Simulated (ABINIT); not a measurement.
**Single-point calculation, with input and output: ZrS2**

ZrS2 (3 atoms in the cell), computed with Kohn-Sham DFT of a periodic cell, r2SCAN, JTH PAW PBE v2.0, no spin polarisation (ABINIT 10.8.3).

The structure derives from a Materials Project entry.

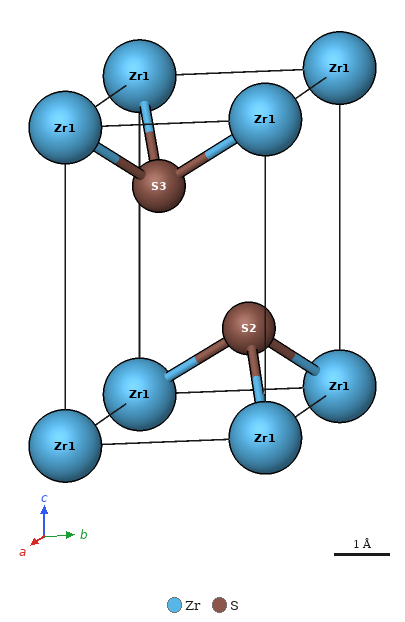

Fig. 1: The structure (ball-and-stick view of the cell of the calculation, seen slightly off an axis; atoms are numbered from 1 in the order of the input). Near neighbours in the crystal (not all of them lie inside the picture): Zr has 6 S at 2.57 to 2.62 Å; S has 3 Zr at 2.57 to 2.62 Å.

**Key numbers**

```json
{"quantity": "outcome", "value": "converged"}
{"quantity": "space group (tolerance 0.01 Å)", "value": "P1 (1)"}
{"quantity": "electrons treated", "value": "24"}
{"quantity": "free energy", "value": "−1367.9834 eV"}
{"quantity": "Fermi energy", "value": "6.582 eV"}
{"quantity": "gap on the k-point mesh", "value": "1.46 eV"}
{"quantity": "pressure", "value": "14.18 GPa"}
{"quantity": "largest force (length of the vector)", "value": "4.986 eV/Å"}
{"quantity": "hardware", "value": "1 thread of Intel Xeon @ 2.50GHz (Skylake/Cascade Lake), 12 GiB of memory available, shared host"}
{"quantity": "wall time", "value": "44 s"}
{"quantity": "peak memory", "value": "0.16 GiB"}
```

**Notes**

The k-point mesh is coarse for a cell of this size, so the results may not be converged.

**Input file**
```
# Pseudopotentials
pp_dirpath "./"
pseudos "Zr.GGA_PBE-JTH.xml, S.GGA_PBE-JTH.xml"

# Structure
acell 3*1.0
rprim
     6.9757020403     0.0000000000     0.0000000000
    -3.4878510202     6.0411351761     0.0000000000
     0.0000000000     0.0000000000    11.4159810467
ntypat 2
znucl 40 16
natom 3
typat 1 2 2
xcart
     0.0059043664     0.0046961448     0.0039448233
    -0.0256514173     2.1360713671     1.4716546883
     1.8418522370     1.1081047641     4.5612608267 Angstrom
chkprim 0
chksymtnons 0
tolsym 1.0e-6

# Plane-wave basis
ecut 24.0
pawecutdg 46.0

# k points
kptopt 1
ngkpt 1 1 1
nshiftk 1
shiftk 0.0 0.0 0.0

# Exchange and correlation
ixc -497498
usekden 1
pawxcdev 0

# Bands and occupations
nband 16
occopt 7
tsmear 0.1 eV

# SCF cycle
nstep 100
tolvrs 1.0e-7

# Output
iomode 3
prtwf 0
prtden 0
prteig 0
prtebands 0
```

Command:
```bash
abinit run.abi > log 2>&1
```

**Log**
```
.Version 10.8.3 of ABINIT
 Symmetries : space group P1 (#  1); Bravais aP (primitive triclinic)
================================================================================
 Values of the parameters that define the memory need of the present run
     intxc =       0    ionmov =       0      iscf =      17    lmnmax =      18
     lnmax =       6     mgfft =      54  mpssoang =       3    mqgrid =    3486
     natom =       3  nloc_mem =       2    nspden =       1   nspinor =       1
    nsppol =       1      nsym =       1    n1xccc =       1    ntypat =       2
    occopt =       7   xclevel =       2
       mpw =        1372          nfft =       55296          nkpt =           1
 PAW method is used; the additional fine FFT grid is defined by:
   mgfftf=        72    nfftf =    145800
================================================================================
================================================================================

--------------------------------------------------------------------------------
------------- Echo of variables that govern the present computation ------------
--------------------------------------------------------------------------------
 -outvars: echo values of preprocessed input variables --------
            acell      1.0000000000E+00  1.0000000000E+00  1.0000000000E+00 Bohr
              amu      9.12240000E+01  3.20660000E+01
          chkprim           0
      chksymtnons           0
             ecut      2.40000000E+01 Hartree
              ixc     -497498
         kptrlatt        1    0    0      0    1    0      0    0    1
          kptrlen      6.97570204E+00
            natom           3
            nband          16
            ngfft          32      32      54
          ngfftdg          45      45      72
             nkpt           1
            nstep         100
             nsym           1
           ntypat           2
           occopt           7
        pawecutdg      4.60000000E+01 Hartree
         pawxcdev           0
           prtden           0
        prtebands           0
           prteig           0
          prtkden           1
            prtwf           0
            rprim      6.9757020403E+00  0.0000000000E+00  0.0000000000E+00
                      -3.4878510202E+00  6.0411351761E+00  0.0000000000E+00
                       0.0000000000E+00  0.0000000000E+00  1.1415981047E+01
          spgroup           1
           tolsym      1.00000000E-06
           tolvrs      1.00000000E-07
           tsmear      3.67493222E-03 Hartree
            typat      1  2  2
          usekden           1
           useylm           1
           xangst      5.9043664000E-03  4.6961448000E-03  3.9448233000E-03
                      -2.5651417300E-02  2.1360713671E+00  1.4716546883E+00
                       1.8418522370E+00  1.1081047641E+00  4.5612608267E+00
            xcart      1.1157635443E-02  8.8744275196E-03  7.4546356521E-03
                      -4.8474153438E-02  4.0365898692E+00  2.7810243128E+00
                       3.4805962923E+00  2.0940145230E+00  8.6195337513E+00
             xred      2.3339999998E-03  1.4689999910E-03  6.5300000251E-04
                       3.2714300023E-01  6.6818400045E-01  2.4360800017E-01
                       6.7227300045E-01  3.4662600023E-01  7.5504100051E-01
            znucl       40.00000   16.00000

================================================================================

 chkinp: Checking input parameters for consistency.

================================================================================
== DATASET  1 ==================================================================

--- !DatasetInfo
iteration_state: {dtset: 1, }
dimensions: {natom: 3, nkpt: 1, mband: 16, nsppol: 1, nspinor: 1, nspden: 1, mpw: 1372, }
cutoff_energies: {ecut:  24.0, pawecutdg:  46.0, }
electrons: {nelect:   2.40000000E+01, charge:   0.00000000E+00, occopt:   7.00000000E+00, tsmear:   3.67493222E-03, }
meta: {optdriver: 0, ionmov: 0, optcell: 0, iscf: 17, paral_kgb: 0, }
...

 Real(R)+Recip(G) space primitive vectors, cartesian coordinates (Bohr,Bohr^-1):
 R(1)=  6.9757020  0.0000000  0.0000000  G(1)=  0.1433547  0.0827659  0.0000000
 R(2)= -3.4878510  6.0411352  0.0000000  G(2)=  0.0000000  0.1655318  0.0000000
 R(3)=  0.0000000  0.0000000 11.4159810  G(3)=  0.0000000  0.0000000  0.0875965
 Unit cell volume ucvol=  4.8108267E+02 bohr^3
 Angles (23,13,12)=  9.00000000E+01  9.00000000E+01  1.20000000E+02 degrees

 Coarse grid specifications (used for wave-functions):

 getcut: wavevector=  0.0000  0.0000  0.0000  ngfft=  32  32  54
         ecut(hartree)=     24.000   => boxcut(ratio)=   2.08013

 Fine grid specifications (used for densities):

 getcut: wavevector=  0.0000  0.0000  0.0000  ngfft=  45  45  72
         ecut(hartree)=     46.000   => boxcut(ratio)=   2.06574

--- Pseudopotential description ------------------------------------------------
- pspini: atom type   1  psp file is ./Zr.GGA_PBE-JTH.xml
 Pseudopotential format is: paw10
 basis_size (lnmax)=  6 (lmn_size= 18), orbitals=   0   0   1   1   2   2
 Spheres core radius: rc_sph= 2.22030268
 Shapefunction is BESSEL type: shapef(r,l)=aa(1,l)*jl(q(1,l)*r)+aa(2,l)*jl(q(2,l)*r)
 Radius for shape functions =  2.22030268
 Compensation charge density is not taken into account in XC energy/potential

- pspini: atom type   2  psp file is ./S.GGA_PBE-JTH.xml
 Pseudopotential format is: paw10
 basis_size (lnmax)=  4 (lmn_size=  8), orbitals=   0   0   1   1
 Spheres core radius: rc_sph= 1.90380259
 Shapefunction is SIN type: shapef(r)=[sin(pi*r/rshp)/(pi*r/rshp)]**2
 Radius for shape functions =  1.40128485
 Compensation charge density is not taken into account in XC energy/potential

   5.29657662E+02                                ecore*ucvol(ha*bohr**3)
--------------------------------------------------------------------------------

================================================================================

--- !BeginCycle
iteration_state: {dtset: 1, }
solver: {iscf: 17, nstep: 100, nline: 4, wfoptalg: 10, }
tolerances: {tolvrs: 1.00E-07, }
...

     iter   Etot(hartree)      deltaE(h)  residm     nres2
 ETOT  1  -50.528490970668    -5.053E+01 4.356E-02 2.845E+01
 ETOT  2  -50.268764099046     2.597E-01 2.916E-03 3.902E+00
 ETOT  3  -50.270399012535    -1.635E-03 1.116E-04 8.159E-01
 ETOT  4  -50.272206468242    -1.807E-03 7.232E-05 4.876E-02
 ETOT  5  -50.272425229548    -2.188E-04 8.635E-06 5.003E-03
 ETOT  6  -50.272458285839    -3.306E-05 3.990E-06 9.228E-04
 ETOT  7  -50.272461876135    -3.590E-06 1.364E-06 1.781E-04
 ETOT  8  -50.272463254769    -1.379E-06 7.577E-07 3.624E-05
 ETOT  9  -50.272463579068    -3.243E-07 9.141E-07 5.933E-06
 ETOT 10  -50.272463627343    -4.827E-08 5.385E-07 5.705E-07
 ETOT 11  -50.272463633389    -6.046E-09 6.947E-07 8.682E-08

 At SCF step   11       nres2   =  8.68E-08 < tolvrs=  1.00E-07 =>converged.

Result for kinetic energy density :

--------------------------------------------------------------------------------
 Total kinetic energy density [Ha/Bohr^3]
)     Maximum=    1.2737E+00  at reduced coord.    0.0000    0.0000    0.0000
)     Minimum=    5.5916E-04  at reduced coord.    0.0000    0.0000    0.5000
   Integrated=    2.1569E+01
--------------------------------------------------------------------------------

 Cartesian components of stress tensor (hartree/bohr^3)
  sigma(1 1)= -8.96335913E-04  sigma(3 2)= -2.74995023E-05
  sigma(2 2)= -8.85979111E-04  sigma(3 1)= -1.76201508E-05
  sigma(3 3)=  3.35917396E-04  sigma(2 1)=  1.58651822E-07

--- !ResultsGS
iteration_state: {dtset: 1, }
comment   : Summary of ground state results
lattice_vectors:
- [  6.9757020,   0.0000000,   0.0000000, ]
- [ -3.4878510,   6.0411352,   0.0000000, ]
- [  0.0000000,   0.0000000,  11.4159810, ]
lattice_lengths: [   6.97570,    6.97570,   11.41598, ]
lattice_angles: [ 90.000,  90.000, 120.000, ] # degrees, (23, 13, 12)
lattice_volume:   4.8108267E+02
convergence: {deltae: -6.046E-09, res2:  8.682E-08, residm:  6.947E-07, diffor: null, }
etotal    :  -5.02724636E+01
entropy   :   0.00000000E+00
fermie    :   2.41888599E-01
cartesian_stress_tensor: # hartree/bohr^3
- [ -8.96335913E-04,   1.58651822E-07,  -1.76201508E-05, ]
- [  1.58651822E-07,  -8.85979111E-04,  -2.74995023E-05, ]
- [ -1.76201508E-05,  -2.74995023E-05,   3.35917396E-04, ]
pressure_GPa:   1.4185E+01
xred      :
- [  2.3340E-03,   1.4690E-03,   6.5300E-04, Zr]
- [  3.2714E-01,   6.6818E-01,   2.4361E-01,  S]
- [  6.7227E-01,   3.4663E-01,   7.5504E-01,  S]
cartesian_forces: # hartree/bohr
- [  2.12291187E-02,  -1.97008886E-02,   6.44733378E-04, ]
- [ -9.26735287E-03,   1.21687366E-02,  -9.57470625E-02, ]
- [ -1.19617658E-02,   7.53215200E-03,   9.51023291E-02, ]
force_length_stats: {min:   2.89692280E-02, max:   9.69611363E-02, mean:   7.40258306E-02, }
...

 Integrated electronic density in atomic spheres:
 ------------------------------------------------
 Atom  Sphere_radius  Integrated_density
    1        2.22030          8.87738268
    2        1.90380          3.74537486
    3        1.90380          3.74952572

================================================================================

 ----iterations are completed or convergence reached----

 Mean square residual over all n,k,spin=   43.428E-09; max=  69.473E-08
 reduced coordinates (array xred) for    3 atoms
       0.002334000000      0.001468999991      0.000653000003
       0.327143000234      0.668184000448      0.243608000173
       0.672273000448      0.346626000234      0.755041000509
 rms dE/dt=  5.2310E-01; max dE/dt=  1.0929E+00; dE/dt below (all hartree)
    1      -0.148175041169      0.193195144528     -0.007487858802
    2       0.064559257622     -0.105700718125      1.092919055531
    3       0.083354679339     -0.087088194945     -1.085813981078

 cartesian coordinates (angstrom) at end:
    1      0.00590436640000     0.00469614480000     0.00394482330000
    2     -0.02565141730000     2.13607136710000     1.47165468830000
    3      1.84185223700000     1.10810476410000     4.56126082670000

 cartesian forces (hartree/bohr) at end:
    1      0.02122911867185    -0.01970088855076     0.00064473337760
    2     -0.00926735287497     0.01216873655176    -0.09574706245944
    3     -0.01196176579688     0.00753215199900     0.09510232908185
 frms,max,avg= 4.6529499E-02 9.5747062E-02   1.248E-05 -1.521E-05  1.118E-05 h/b

 cartesian forces (eV/Angstrom) at end:
    1      1.09164517354703    -1.01306042108775     0.03315352326945
    2     -0.47654644518667     0.62574159249034    -4.92351190978837
    3     -0.61509872836037     0.38731882859741     4.89035838651892
 frms,max,avg= 2.3926430E+00 4.9235119E+00   6.416E-04 -7.822E-04  5.747E-04 e/A
 length scales=  1.000000000000  1.000000000000  1.000000000000 bohr
              =  0.529177210544  0.529177210544  0.529177210544 angstroms
 Fermi (or HOMO) energy (hartree) =   0.24189   Average Vxc (hartree)=  -0.35894
 Eigenvalues (hartree) for nkpt=   1  k points:
 kpt#   1, nband= 16, wtk=  1.00000, kpt=  0.0000  0.0000  0.0000 (reduced coord)
  -1.67203   -0.84798   -0.82772   -0.82720   -0.26531   -0.21397    0.04729    0.10680
   0.10820    0.20519    0.20633    0.21674    0.27053    0.27182    0.28466    0.38390
      occupation numbers for kpt#   1
   2.00000    2.00000    2.00000    2.00000    2.00000    2.00000    2.00000    2.00000
   2.00000    2.00000    2.00000    2.00000    0.00000    0.00000    0.00000    0.00000

--- !EnergyTerms
iteration_state     : {dtset: 1, }
comment             : Components of total free energy in Hartree
kinetic             :  2.15687228830064E+01
hartree             :  1.82491895043086E+01
xc                  : -1.38588568261640E+01
Ewald energy        : -4.72198863662693E+01
psp_core            :  1.10097015115221E+00
local_psp           : -6.23867723391609E+01
PAW spherical_terms :  3.22742510496486E+01
internal            : -5.02723819434784E+01
'-kT*entropy'       : -8.64336368042677E-18
total_energy        : -5.02723819434784E+01
total_energy_eV     : -1.36798120256947E+03
...

--- !EnergyTermsDC
iteration_state     : {dtset: 1, }
comment             : '"Double-counting" decomposition of free energy'
band_energy         : -7.52730098162716E+00
Ewald energy        : -4.72198863662693E+01
psp_core            :  1.10097015115221E+00
xc_dc               : -1.59715263800984E+01
PAW spherical_terms :  1.93452799434540E+01
internal            : -5.02724636333886E+01
'-kT*entropy'       : -8.64336368042677E-18
total_energy_dc     : -5.02724636333886E+01
total_energy_dc_eV  : -1.36798342546517E+03
...

--- !EnergyTermsWithPAWCore
iteration_state     : {dtset: 1, }
comment             : 'Components of total free energy, including PAW core contributions'
Total energy        : -4.39781995961551E+03
Total energy DC     : -4.39782004130542E+03
Total energy (eV)   : -1.19670777561382E+05
Total energy DC (eV): -1.19670779784278E+05
...

 Cartesian components of stress tensor (hartree/bohr^3)
  sigma(1 1)= -8.96335913E-04  sigma(3 2)= -2.74995023E-05
  sigma(2 2)= -8.85979111E-04  sigma(3 1)= -1.76201508E-05
  sigma(3 3)=  3.35917396E-04  sigma(2 1)=  1.58651822E-07

-Cartesian components of stress tensor (GPa)         [Pressure=  1.4185E+01 GPa]
- sigma(1 1)= -2.63711130E+01  sigma(3 2)= -8.09063292E-01
- sigma(2 2)= -2.60664054E+01  sigma(3 1)= -5.18402735E-01
- sigma(3 3)=  9.88303099E+00  sigma(2 1)=  4.66769776E-03

== END DATASET(S) ==============================================================
================================================================================

 -outvars: echo values of variables after computation  --------
            acell      1.0000000000E+00  1.0000000000E+00  1.0000000000E+00 Bohr
           etotal     -5.0272463633E+01
            fcart      2.1229118672E-02 -1.9700888551E-02  6.4473337760E-04
                      -9.2673528750E-03  1.2168736552E-02 -9.5747062459E-02
                      -1.1961765797E-02  7.5321519990E-03  9.5102329082E-02
            rprim      6.9757020403E+00  0.0000000000E+00  0.0000000000E+00
                      -3.4878510202E+00  6.0411351761E+00  0.0000000000E+00
                       0.0000000000E+00  0.0000000000E+00  1.1415981047E+01
           strten     -8.9633591281E-04 -8.8597911077E-04  3.3591739553E-04
                      -2.7499502345E-05 -1.7620150814E-05  1.5865182231E-07
           xangst      5.9043664000E-03  4.6961448000E-03  3.9448233000E-03
                      -2.5651417300E-02  2.1360713671E+00  1.4716546883E+00
                       1.8418522370E+00  1.1081047641E+00  4.5612608267E+00
             xred      2.3339999998E-03  1.4689999910E-03  6.5300000251E-04
                       3.2714300023E-01  6.6818400045E-01  2.4360800017E-01
                       6.7227300045E-01  3.4662600023E-01  7.5504100051E-01
 Calculation completed.
```

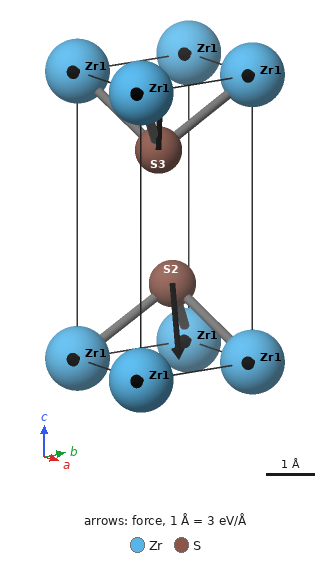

Fig. 2: Forces on the atoms as black arrows (ball-and-stick view of the cell of the calculation, seen slightly off an axis; atoms are numbered from 1 in the order of the input). The largest act on S2 (4.99 eV/Å); S3 (4.94 eV/Å). 
